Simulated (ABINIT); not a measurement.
## Run report: WSi2, positron calculation (part 1 of 2)

System: WSi2 (I4/mmm, 3 atoms in the cell).
Method: Kohn-Sham DFT of a periodic cell, LDA, JTH PAW LDA v2.0, no spin polarisation (ABINIT 10.8.3).

The structure derives from an entry of the Crystallography Open Database.

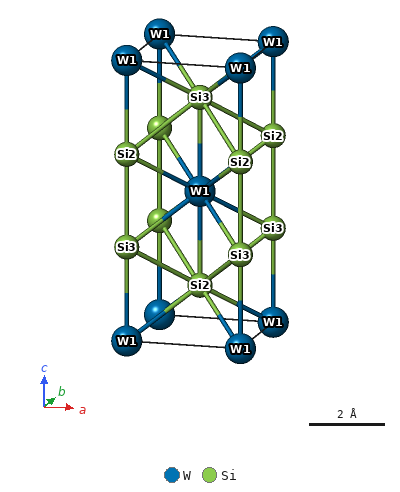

Figure 1. The input geometry (ball-and-stick view of the cell 2 times as large as that of the calculation, set on its symmetry axes, seen slightly off an axis; atoms are numbered from 1 in the order of the input). An atom can appear more than once, as a periodic image. Near neighbours in the periodic cell (some may lie outside the picture): W has 10 Si at 2.59 to 2.60 Å; Si has 5 Si at 2.57 to 2.61 Å and 5 W at 2.59 to 2.60 Å.

### Key numbers

| quantity | value |
| --- | --- |
| outcome | converged |
| space group (tolerance 0.01 Å) | I4/mmm (139) |
| electrons treated | 22 |
| free energy | −2106.8406 eV |
| positron lifetime (one of the program's estimates) | 108.6 ps |
| Fermi energy | 10.983 eV |
| gap on the k-point mesh | none (metallic) |
| pressure | −0.03 GPa |
| largest force (length of the vector) | 0.018 eV/Å |
| hardware | 1 thread of AMD EPYC (Zen 3), 192 GiB of memory available, shared host |

Points of doubt noted for this run: PAW basis incomplete for positron. Spin–orbit coupling is left out, which matters for W.

### Input
```
# Datasets
ndtset 2

# Pseudopotentials
pp_dirpath "./"
pseudos "W.LDA_PW-JTH.xml, Si.LDA_PW-JTH.xml"

# Structure
acell 3*1.0 Angstrom
rprim
    -1.5934126500     1.5934126500     3.8851027700
     1.5934126500    -1.5934126500     3.8851027700
     1.5934126500     1.5934126500    -3.8851027700
ntypat 2
znucl 74 14
natom 3
typat 1 2 2
chkprim 0
chksymtnons 0
tolsym 1.0e-6
xred
            0.0            0.0            0.0
   0.6651902300   0.6651902300            0.0
   0.3348097700   0.3348097700            0.0

# Plane-wave basis
ecut 16.0
pawecutdg 32.0
ecutsm 0.5

# Exchange and correlation
ixc 7

# SCF cycle
nstep 80

# Output
iomode 3
prteig 0
prtebands 0
prtwf 0

# Dataset 1: electrons
kptopt1 1
ngkpt1 8 8 8
nshiftk1 1
shiftk1 0.0 0.0 0.0
nband1 15
occopt1 3
tsmear1 0.05 eV
tolvrs1 1.0e-10
prtden1 1

# Dataset 2: positron in the electrons' density
positron2 1
ixcpositron2 11
getden2 1
kptopt2 0
nkpt2 1
kpt2 0.0 0.0 0.0
nband2 1
occopt2 2
occ2 1.0
posocc2 1.0
toldfe2 1.0e-7
nline2 10
nnsclo2 2
optforces2 0
optstress2 0
prtden2 0
```

Launch command:
```bash
abinit run.abi > log 2>&1
```

### The program's output
```
.Version 10.8.3 of ABINIT
 DATASET    1 : space group I4/m m m (#139); Bravais tI (body-center tetrag.)
================================================================================
 Values of the parameters that define the memory need for DATASET  1.
     intxc =       0    ionmov =       0      iscf =      17    lmnmax =      18
     lnmax =       6     mgfft =      32  mpssoang =       3    mqgrid =    3001
     natom =       3  nloc_mem =       2    nspden =       1   nspinor =       1
    nsppol =       1      nsym =      16    n1xccc =       1    ntypat =       2
    occopt =       3   xclevel =       1
       mpw =         830          nfft =       32768          nkpt =          59
 PAW method is used; the additional fine FFT grid is defined by:
   mgfftf=        45    nfftf =     91125
================================================================================
================================================================================

 DATASET    2 : space group I4/m m m (#139); Bravais tI (body-center tetrag.)
================================================================================
 Values of the parameters that define the memory need for DATASET  2.
     intxc =       0    ionmov =       0      iscf =      17    lmnmax =      18
     lnmax =       6     mgfft =      32  mpssoang =       3    mqgrid =    3001
     natom =       3  nloc_mem =       2    nspden =       1   nspinor =       1
    nsppol =       1      nsym =      16    n1xccc =       1    ntypat =       2
    occopt =       2   xclevel =       1
       mpw =         421          nfft =       32768          nkpt =           1
 PAW method is used; the additional fine FFT grid is defined by:
   mgfftf=        45    nfftf =     91125
================================================================================
================================================================================

--------------------------------------------------------------------------------
------------- Echo of variables that govern the present computation ------------
--------------------------------------------------------------------------------
 -outvars: echo values of preprocessed input variables --------
            acell      1.8897261259E+00  1.8897261259E+00  1.8897261259E+00 Bohr
              amu      1.83850000E+02  2.80855000E+01
          chkprim           0
      chksymtnons           0
             ecut      1.60000000E+01 Hartree
           ecutsm      5.00000000E-01 Hartree
           getden1          0
           getden2          1
                       outvar_i_n : Printing only first  50 k-points.
              ixc           7
      ixcpositron1          1
      ixcpositron2         11
           jdtset        1    2
                       outvar_i_n : Printing only first  50 k-points.
           kptopt1          1
           kptopt2          0
         kptrlatt        8    0    0      0    8    0      0    0    8
          kptrlen1     4.81778162E+01
          kptrlen2     3.00000000E+01
            natom           3
            nband1         15
            nband2          1
           ndtset           2
            ngfft          32      32      32
          ngfftdg          45      45      45
             nkpt1         59
             nkpt2          1
            nline1          4
            nline2         10
           nnsclo1          0
           nnsclo2          2
            nstep          80
             nsym          16
           ntypat           2
                       prtocc : prtvol=0, do not print more k-points.
           occopt1          3
           occopt2          2
        optforces1          2
        optforces2          0
        optstress1          1
        optstress2          0
        pawecutdg      3.20000000E+01 Hartree
         positron1          0
         positron2          1
           prtden1          1
           prtden2          0
        prtebands           0
           prteig           0
            prtwf           0
            rprim     -1.5934126500E+00  1.5934126500E+00  3.8851027700E+00
                       1.5934126500E+00 -1.5934126500E+00  3.8851027700E+00
                       1.5934126500E+00  1.5934126500E+00 -3.8851027700E+00
           shiftk1     0.00000000E+00  0.00000000E+00  0.00000000E+00
           shiftk2     5.00000000E-01  5.00000000E-01  5.00000000E-01
          spgroup         139
           toldfe1     0.00000000E+00 Hartree
           toldfe2     1.00000000E-07 Hartree
           tolsym      1.00000000E-06
           tolvrs1     1.00000000E-10
           tolvrs2     0.00000000E+00
           tsmear1     1.83746611E-03 Hartree
           tsmear2     1.00000000E-02 Hartree
            typat      1  2  2
           useylm           1
                       outvars : Printing only first  50 k-points.
           xangst      0.0000000000E+00  0.0000000000E+00  0.0000000000E+00
                       3.4538971945E-18 -8.7473794828E-17  5.1686648103E+00
                      -6.6608686490E-17  2.4319005533E-17  2.6015407297E+00
            xcart      0.0000000000E+00  0.0000000000E+00  0.0000000000E+00
                       6.5269197647E-18 -1.6530151542E-16  9.7673609281E+00
                      -1.2587217507E-16  4.5956260112E-17  4.9161994845E+00
             xred      0.0000000000E+00  0.0000000000E+00  0.0000000000E+00
                       6.6519023000E-01  6.6519023000E-01 -2.6364764216E-17
                       3.3480977000E-01  3.3480977000E-01 -1.3270159791E-17
            znucl       74.00000   14.00000

================================================================================

 chkinp: Checking input parameters for consistency, jdtset=   1.

 chkinp: Checking input parameters for consistency, jdtset=   2.

================================================================================
== DATASET  1 ==================================================================

--- !DatasetInfo
iteration_state: {dtset: 1, }
dimensions: {natom: 3, nkpt: 59, mband: 15, nsppol: 1, nspinor: 1, nspden: 1, mpw: 830, }
cutoff_energies: {ecut:  16.0, pawecutdg:  32.0, }
electrons: {nelect:   2.20000000E+01, charge:   0.00000000E+00, occopt:   3.00000000E+00, tsmear:   1.83746611E-03, }
meta: {optdriver: 0, ionmov: 0, optcell: 0, iscf: 17, paral_kgb: 0, }
...

 Exchange-correlation functional for the present dataset will be:
  LDA: Perdew-Wang 92 LSD fit to Ceperley-Alder data - ixc=7
  J.P.Perdew and Y.Wang, PRB 45, 13244 (1992)

 Real(R)+Recip(G) space primitive vectors, cartesian coordinates (Bohr,Bohr^-1):
 R(1)= -3.0111135  3.0111135  7.3417802  G(1)=  0.0000000  0.1660515  0.0681034
 R(2)=  3.0111135 -3.0111135  7.3417802  G(2)=  0.1660515  0.0000000  0.0681034
 R(3)=  3.0111135  3.0111135 -7.3417802  G(3)=  0.1660515  0.1660515  0.0000000
 Unit cell volume ucvol=  2.6626595E+02 bohr^3
 Angles (23,13,12)=  1.38440560E+02  1.38440560E+02  6.02289268E+01 degrees

 Coarse grid specifications (used for wave-functions):

 getcut: wavevector=  0.0000  0.0000  0.0000  ngfft=  32  32  32
         ecut(hartree)=     16.000   => boxcut(ratio)=   2.09390

 Fine grid specifications (used for densities):

 getcut: wavevector=  0.0000  0.0000  0.0000  ngfft=  45  45  45
         ecut(hartree)=     32.000   => boxcut(ratio)=   2.03793

--- Pseudopotential description ------------------------------------------------
- pspini: atom type   1  psp file is ./W.LDA_PW-JTH.xml
 Pseudopotential format is: paw10
 basis_size (lnmax)=  6 (lmn_size= 18), orbitals=   0   0   1   1   2   2
 Spheres core radius: rc_sph= 2.41188978
 Shapefunction is BESSEL type: shapef(r,l)=aa(1,l)*jl(q(1,l)*r)+aa(2,l)*jl(q(2,l)*r)
 Radius for shape functions =  2.10354610
 Compensation charge density is not taken into account in XC energy/potential

- pspini: atom type   2  psp file is ./Si.LDA_PW-JTH.xml
 Pseudopotential format is: paw10
 basis_size (lnmax)=  4 (lmn_size=  8), orbitals=   0   0   1   1
 Spheres core radius: rc_sph= 1.90944987
 Shapefunction is BESSEL type: shapef(r,l)=aa(1,l)*jl(q(1,l)*r)+aa(2,l)*jl(q(2,l)*r)
 Radius for shape functions =  1.60149249
 Compensation charge density is not taken into account in XC energy/potential

   1.19076071E+03                                ecore*ucvol(ha*bohr**3)
--------------------------------------------------------------------------------

================================================================================

--- !BeginCycle
iteration_state: {dtset: 1, }
solver: {iscf: 17, nstep: 80, nline: 4, wfoptalg: 10, }
tolerances: {tolvrs: 1.00E-10, }
...

     iter   Etot(hartree)      deltaE(h)  residm     nres2
 ETOT  1  -75.246141471027    -7.525E+01 9.203E+00 7.120E+00
 ETOT  2  -77.439440805185    -2.193E+00 3.589E-02 6.133E+00
 ETOT  3  -77.427291151461     1.215E-02 1.230E-02 1.553E+00
 ETOT  4  -77.424146571693     3.145E-03 4.526E-03 2.291E-01
 ETOT  5  -77.424209886483    -6.331E-05 2.560E-03 8.269E-03
 ETOT  6  -77.424743181007    -5.333E-04 2.560E-03 1.165E-02
 ETOT  7  -77.424875155847    -1.320E-04 1.890E-03 1.598E-04
 ETOT  8  -77.424938106432    -6.295E-05 1.232E-03 1.438E-03
 ETOT  9  -77.424952689428    -1.458E-05 3.968E-04 6.718E-05
 ETOT 10  -77.424959600127    -6.911E-06 3.606E-04 7.650E-05
 ETOT 11  -77.424962387192    -2.787E-06 1.256E-04 2.740E-05
 ETOT 12  -77.424963650428    -1.263E-06 1.524E-04 2.541E-06
 ETOT 13  -77.424964358393    -7.080E-07 4.998E-05 6.411E-07
 ETOT 14  -77.424964732679    -3.743E-07 5.862E-05 4.993E-07
 ETOT 15  -77.424964938145    -2.055E-07 2.342E-05 3.479E-07
 ETOT 16  -77.424965051504    -1.134E-07 2.198E-05 3.760E-07
 ETOT 17  -77.424965115041    -6.354E-08 1.090E-05 2.102E-07
 ETOT 18  -77.424965150629    -3.559E-08 1.011E-05 1.626E-07
 ETOT 19  -77.424965170636    -2.001E-08 7.252E-06 4.569E-09
 ETOT 20  -77.424965182275    -1.164E-08 4.629E-06 5.501E-09
 ETOT 21  -77.424965188922    -6.647E-09 6.195E-06 5.720E-09
 ETOT 22  -77.424965192735    -3.813E-09 3.505E-06 5.410E-10
 ETOT 23  -77.424965194934    -2.199E-09 5.272E-06 2.528E-09
 ETOT 24  -77.424965196198    -1.264E-09 2.988E-06 3.824E-10
 ETOT 25  -77.424965196929    -7.308E-10 4.471E-06 1.573E-09
 ETOT 26  -77.424965197352    -4.225E-10 2.670E-06 3.806E-10
 ETOT 27  -77.424965197597    -2.450E-10 3.782E-06 5.836E-10
 ETOT 28  -77.424965197738    -1.413E-10 2.806E-06 1.139E-10
 ETOT 29  -77.424965197820    -8.231E-11 3.191E-06 2.700E-10
 ETOT 30  -77.424965197868    -4.803E-11 2.942E-06 4.697E-11

 At SCF step   30       nres2   =  4.70E-11 < tolvrs=  1.00E-10 =>converged.

 Cartesian components of stress tensor (hartree/bohr^3)
  sigma(1 1)= -7.73656675E-07  sigma(3 2)=  0.00000000E+00
  sigma(2 2)= -7.73656675E-07  sigma(3 1)=  0.00000000E+00
  sigma(3 3)=  4.57043290E-06  sigma(2 1)=  0.00000000E+00
```
